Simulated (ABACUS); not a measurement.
# HgS (F-43m) in ABACUS: reference runs

How does HgS come out in PBE? The cell is run as given and disturbed.

Everything below comes from runs of ABACUS 3.10.1. Logs are shortened: lines on timing, memory, paths and dates and some standing lists are left out, and cuts for length are marked.

### Step 1. The crystal as given

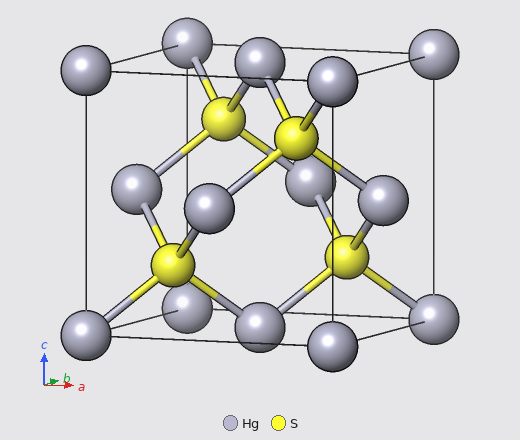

The structure, seen slightly off an axis (mercury light grey, sulfur yellow).

Measurements of this composition are mostly on another form, of space group No. 152.

### Step 2. Single point, PBE

The input, INPUT:

```
INPUT_PARAMETERS
suffix              HgS
calculation         scf
basis_type          pw
pseudo_dir          ./
symmetry            1
dft_functional      pbe
ecutwfc             66
pseudo_rcut         10
nspin               1
nbands              17
ks_solver           dav
smearing_method     fd
smearing_sigma      0.00367493
scf_thr             1e-08
scf_nmax            100
mixing_type         broyden
mixing_beta         0.7
cal_force           1
cal_stress          1
kpar                4
```

The input, STRU:

```
ATOMIC_SPECIES
Hg 200.5920 Hg.upf
S 32.0600 S.upf

LATTICE_CONSTANT
1.8897261246

LATTICE_VECTORS
0.0000000000 2.9258500000 2.9258500000
2.9258500000 0.0000000000 2.9258500000
2.9258500000 2.9258500000 0.0000000000

ATOMIC_POSITIONS
Direct

Hg
0.0
1
0.0000000000 0.0000000000 0.0000000000 1 1 1

S
0.0
1
0.7500000000 0.7500000000 0.7500000000 1 1 1
```

The input, KPT:

```
K_POINTS
0
Gamma
8 8 8 0 0 0
```

Potentials or basis: PseudoDojo NC SR 0.4.1 PBE standard, plane waves.

Launch:

```
$ OMP_NUM_THREADS=1 mpirun -np 4 abacus > log
```

running log:

```text
ABACUS v3.10.1

               Atomic-orbital Based Ab-initio Computation at UStc

 ------------------------------------------------------------------------------------

 READING GENERAL INFORMATION
                           global_out_dir = OUT.HgS/
                           global_in_card = INPUT
                               pseudo_dir = ./
                              orbital_dir =
                                    DSIZE = 4
                                    GSIZE = 1

 READING UNITCELL INFORMATION
                                    ntype = 2
                  lattice constant (Bohr) = 1.88973
              lattice constant (Angstrom) = 1

 READING ATOM TYPE 1
                               atom label = Hg
                      L=0, number of zeta = 1
                      L=1, number of zeta = 1
                      L=2, number of zeta = 1
             number of atom for this type = 1

 READING ATOM TYPE 2
                               atom label = S
                      L=0, number of zeta = 1
                      L=1, number of zeta = 1
                      L=2, number of zeta = 1
             number of atom for this type = 1

                        TOTAL ATOM NUMBER = 2
DIRECT COORDINATES
    atom                   x                   y                   z     mag                  vx                  vy                  vz
taud_Hg1            0.0000000000        0.0000000000        0.0000000000  0.0000        0.0000000000        0.0000000000        0.0000000000
taud_S1            0.7500000000        0.7500000000        0.7500000000  0.0000        0.0000000000        0.0000000000        0.0000000000

                          Volume (Bohr^3) = 338.051
                             Volume (A^3) = 50.094

 Lattice vectors: (Cartesian coordinate: in unit of a_0)
                   +0            +2.92585            +2.92585
             +2.92585                  +0            +2.92585
             +2.92585            +2.92585                  +0
 Reciprocal vectors: (Cartesian coordinate: in unit of 2 pi/a_0)
            -0.170891           +0.170891           +0.170891
            +0.170891           -0.170891           +0.170891
            +0.170891           +0.170891           -0.170891
 The esolver type has been set to : ksdft_pw

                PAO radial cut off (Bohr) = 10

 Read in pseudopotential file is Hg.upf
                     pseudopotential type = NC
          exchange-correlation functional = PBE
                 nonlocal core correction = 1
                        valence electrons = 20
                                     lmax = 3
                           number of zeta = 4
                     number of projectors = 7
                           L of projector = 0
                           L of projector = 0
                           L of projector = 1
                           L of projector = 1
                           L of projector = 2
                           L of projector = 2
                           L of projector = 3
                PAO radial cut off (Bohr) = 10

 Read in pseudopotential file is S.upf
                     pseudopotential type = NC
          exchange-correlation functional = PBE
                 nonlocal core correction = 1
                        valence electrons = 6
                                     lmax = 2
                           number of zeta = 2
                     number of projectors = 6
                           L of projector = 0
                           L of projector = 0
                           L of projector = 1
                           L of projector = 1
                           L of projector = 2
                           L of projector = 2
     initial pseudo atomic orbital number = 14

 SETUP THE ELECTRONS NUMBER
            electron number of element Hg = 20
      total electron number of element Hg = 20
             electron number of element S = 6
       total electron number of element S = 6
            AUTOSET number of electrons:  = 26
                           occupied bands = 13
                                   NBANDS = 17
                                   NLOCAL = 18

%%%%%%%%%%%%%%%%%%%%%%%%%%%%%%%%%%%%%%%%%%%%%%%%%%%%%%%%%%%%%%%%%%%%%%%%%%%%%%%%%%%%%%%%%%%%%%%%%%%%%%%%%%
 Warning: the number of valence electrons in pseudopotential > 12 for Hg: [Xe] 4f14 5d10 6s2
 Pseudopotentials with additional electrons can yield (more) accurate outcomes, but may be less efficient.
 If you're confident that your chosen pseudopotential is appropriate, you can safely ignore this warning.
%%%%%%%%%%%%%%%%%%%%%%%%%%%%%%%%%%%%%%%%%%%%%%%%%%%%%%%%%%%%%%%%%%%%%%%%%%%%%%%%%%%%%%%%%%%%%%%%%%%%%%%%%%

 SETUP THE PLANE WAVE BASIS
 energy cutoff for charge/potential (unit:Ry) = 264
            fft grid for charge/potential = [ 45, 45, 45 ]
                        fft grid division = [ 1, 1, 1 ]
        big fft grid for charge/potential = [ 45, 45, 45 ]
                                     nbxx = 91125
                                     nrxx = 91125

 SETUP PLANE WAVES FOR CHARGE/POTENTIAL
                    number of plane waves = 24357
[... 67 lines left out ...]
                       right hand lattice = 1
(for reciprocal lattice: )
                             BRAVAIS TYPE = 2
                     BRAVAIS LATTICE NAME = 02. Cubic I (body-centered)
                                    ibrav = 2
                       right hand lattice = 1
(for k-lattice: )
                             BRAVAIS TYPE = 2
                     BRAVAIS LATTICE NAME = 02. Cubic I (body-centered)
                                    ibrav = 2
                       right hand lattice = 1
                        ROTATION MATRICES = 48
                               nkstot_ibz = 29
K-POINTS REDUCTION ACCORDING TO SYMMETRY
     IBZ    DIRECT_X    DIRECT_Y    DIRECT_Z  WEIGHT  ibz2bz
       1  0.00000000  0.00000000  0.00000000  0.0020       0
       2  0.12500000  0.12500000  0.12500000  0.0156       1
       3  0.25000000  0.25000000  0.25000000  0.0156       2
       4  0.37500000  0.37500000  0.37500000  0.0156       3
       5  0.50000000  0.50000000  0.50000000  0.0078       4
       6  0.12500000  0.12500000  0.00000000  0.0117       9
[... 21 lines left out ...]
      28 -0.12500000  0.50000000  0.37500000  0.0234     101
      29  0.50000000  0.25000000 -0.25000000  0.0117     166

                               nkstot now = 29
[... K-POINTS DIRECT COORDINATES: 29 rows ...]

           k-point number in this process = 8
       minimum distributed K point number = 7
[... stars of the k points ...]

[... K-POINTS CARTESIAN COORDINATES: 8 rows ...]

[... K-POINTS DIRECT COORDINATES: 8 rows ...]

 SETUP PLANE WAVES FOR WAVE FUNCTIONS
     energy cutoff for wavefunc (unit:Ry) = 66
              fft grid for wave functions = [ 45, 45, 45 ]
                    number of plane waves = 3695
                         number of sticks = 313

 PARALLEL PW FOR WAVE FUNCTIONS
     PROC   COLUMNS(POT)             PW
        1            313           3695
 --------------- sum -------------------
        1            313           3695

 SETUP NONLOCAL PSEUDOPOTENTIALS IN PLANE WAVE BASIS
 Hg non-local projectors:
 projector 1 L=0
 projector 2 L=0
 projector 3 L=1
 projector 4 L=1
 projector 5 L=2
 projector 6 L=2
 projector 7 L=3
 S non-local projectors:
 projector 1 L=0
 projector 2 L=0
 projector 3 L=1
 projector 4 L=1
 projector 5 L=2
 projector 6 L=2
      TOTAL NUMBER OF NONLOCAL PROJECTORS = 43

 Init Non-Local PseudoPotential table :
 Init Non-Local-Pseudopotential done.

                                     npwx = 3119

 Make real space PAO into reciprocal space.
       max mesh points in Pseudopotential = 1001
     dq(describe PAO in reciprocal space) = 0.01
                                    max q = 979

 number of pseudo atomic orbitals for Hg is 4
WARNING: norm of atomic wavefunction # 4 of atomic type Hg is 0.999982, renormalized

 number of pseudo atomic orbitals for S is 2
WARNING: norm of atomic wavefunction # 2 of atomic type S is 0.999996, renormalized

 -------------------------------------------
 SELF-CONSISTENT
 -------------------------------------------
                                 init_chg = atomic

 PW ALGORITHM --------------- ION=   1  ELEC=   1--------------------------------
 Notice: Threshold on eigenvalues was too large.
 hsover_error=0.26 > DRHO=0.103182
 Origin diag ethr = 0.01
 New diag ethr = 0.000396853

 Density error is 0.104017471182
                          Error Threshold = 0.00039685315575
----------------------------------------------------------
     Energy           Rydberg                 eV
----------------------------------------------------------
 E_KohnSham     -355.2954158816      -4834.0421292690
 E_Harris       -358.2979283792      -4874.8934075530
 E_Fermi        0.5884504901         8.0062796566
----------------------------------------------------------
[... 63 lines left out ...]
 Density error is 6.53534483129e-09
                          Error Threshold = 2.20068116583e-10
----------------------------------------------------------
     Energy           Rydberg                 eV
----------------------------------------------------------
 E_KohnSham     -355.3319521392      -4834.5392305570
 E_KS(sigma->0) -355.3319293888      -4834.5389210207
 E_Harris       -355.3324401766      -4834.5458706456
 E_band         -36.2866735523       -493.7055217771
 E_one_elec     -201.4899352153      -2741.4112085795
 E_Hartree      105.9164912887       1441.0677936936
 E_xc           -61.5813397508       -837.8571110848
 E_Ewald        -198.1771229608      -2696.3380855136
 E_entropy(-TS) -0.0000455010        -0.0006190727
 E_descf        0.0000000000         0.0000000000
 E_exx          0.0000000000         0.0000000000
 E_Fermi        0.6172111181         8.3975880746
----------------------------------------------------------

 charge density convergence is achieved
 final etot is -4834.5392306 eV
 EFERMI = 8.3975880746 eV

 STATE ENERGY(eV) AND OCCUPATIONS    NSPIN == 1
 1/8 kpoint (Cartesian) = 0.0000 0.0000 0.0000 (3119 pws)
       1       -106.086     0.00390625
       2       -54.4282     0.00390625
       3       -54.4282     0.00390625
       4       -54.4282     0.00390625
       5       -4.94328     0.00390625
       6        1.24799     0.00390625
[... 9 lines left out ...]
      16        14.3438    8.78776e-55
[... 82 lines left out ...]
       4       -54.4282      0.0234375
       5       -4.84154      0.0234375
       6        1.23865      0.0234375
[... 9 lines left out ...]
      16        14.7961    6.21139e-58
      17        14.7961    6.21139e-58

[... levels at 2 further k points ...]

------------------------------------------------------------------------------------------
 TOTAL-FORCE (eV/Angstrom)
------------------------------------------------------------------------------------------
                       Hg1         0.0000000000         0.0000000000         0.0000000000
                        S1         0.0000000000         0.0000000000         0.0000000000
------------------------------------------------------------------------------------------

----------------------------------------------------------------
 TOTAL-STRESS (KBAR)
----------------------------------------------------------------
        41.2523919556         0.0000000000        -0.0000000000
         0.0000000000        41.2523919556        -0.0000000000
         0.0000000000        -0.0000000000        41.2523919556
----------------------------------------------------------------
 TOTAL-PRESSURE: 41.252392 KBAR

 --------------------------------------------
 !FINAL_ETOT_IS -4834.5392305570485405 eV
 --------------------------------------------
```

Run time: 8.4 s. Hardware: 4 MPI ranks of Intel Xeon 6975P-C (Granite Rapids), shared host; peak memory 0.36 GiB.

Results:

| Property | Result |
| --- | --- |
| Free energy | -4834.5392 eV |
| Pressure | 4.1 GPa |
| Band gap on the k mesh | none (metal or under the smearing width) |

Levels at points of the mesh, in eV from the Fermi level:
```tsv
k point	band 11	band 12	band 13	band 14	band 15	band 16
(0.00, 0.00, 0.00)	-0.51	-0.06	-0.06	-0.06	5.95	5.95
(0.50, 0.50, 0.50)	-5.57	-1.03	-1.03	1.54	6.69	6.69
(0.50, 0.50, 0.00)	-4.92	-2.39	-2.39	3.17	3.38	8.45
```

The run has no spin-orbit coupling, so splittings on Hg are missing.

### Step 3. Single point, PBE (atoms moved at random, drawn with an rms of 0.05 Å)

INPUT is that of step 2.

STRU, as its differences from that of step 2:

```diff
@@ -18,3 +18,3 @@
 1
-0.0000000000 0.0000000000 0.0000000000 1 1 1
+0.0055540000 -0.0006570000 -0.0086660000 1 1 1
 
@@ -23,2 +23,2 @@
 1
-0.7500000000 0.7500000000 0.7500000000 1 1 1
+0.7450420000 0.7464670000 0.7603570000 1 1 1
```

KPT is that of step 2.

Potentials or basis: PseudoDojo NC SR 0.4.1 PBE standard, plane waves.

Launch:

```
$ OMP_NUM_THREADS=1 mpirun -np 4 abacus > log
```

Wall time 50 s (4 MPI ranks of Intel Xeon 6975P-C (Granite Rapids), shared host); peak memory 0.6 GiB.

Results (log left out):

* Free energy: -4834.5327 eV
* Pressure: 4.2 GPa
* Largest force: 0.189 eV/Å
* Band gap on the k mesh: none (metal or under the smearing width)

Forces on the atoms (eV/Å):
```
Hg   0.142  0.054 -0.113
S   -0.142 -0.054  0.113
```

Stress tensor (GPa, compression positive):
```
 4.19 -0.67  0.36
-0.67  4.25  0.84
 0.36  0.84  4.21
```

Levels at points of the mesh, in eV from the Fermi level:
```tsv
k point	band 10	band 11	band 12	band 13	band 14	band 15	band 16
(0.00, 0.00, 0.00)	-6.24	-0.53	-0.07	-0.05	-0.04	5.95	5.95
(0.50, 0.00, 0.00)	-5.89	-5.65	-1.17	-1.01	1.63	6.56	6.89
(0.00, 0.50, 0.00)	-5.84	-5.60	-1.14	-0.96	1.57	6.50	6.87
(0.50, 0.50, 0.00)	-5.81	-4.91	-2.40	-2.38	3.14	3.40	8.45
(0.00, 0.00, 0.50)	-5.79	-5.39	-0.96	-0.92	1.40	6.57	6.66
(0.50, 0.00, 0.50)	-5.81	-4.92	-2.39	-2.39	3.16	3.38	8.45
(0.00, 0.50, 0.50)	-5.81	-4.91	-2.41	-2.37	3.13	3.41	8.45
(0.50, 0.50, 0.50)	-5.86	-5.62	-1.15	-0.98	1.59	6.52	6.88
```
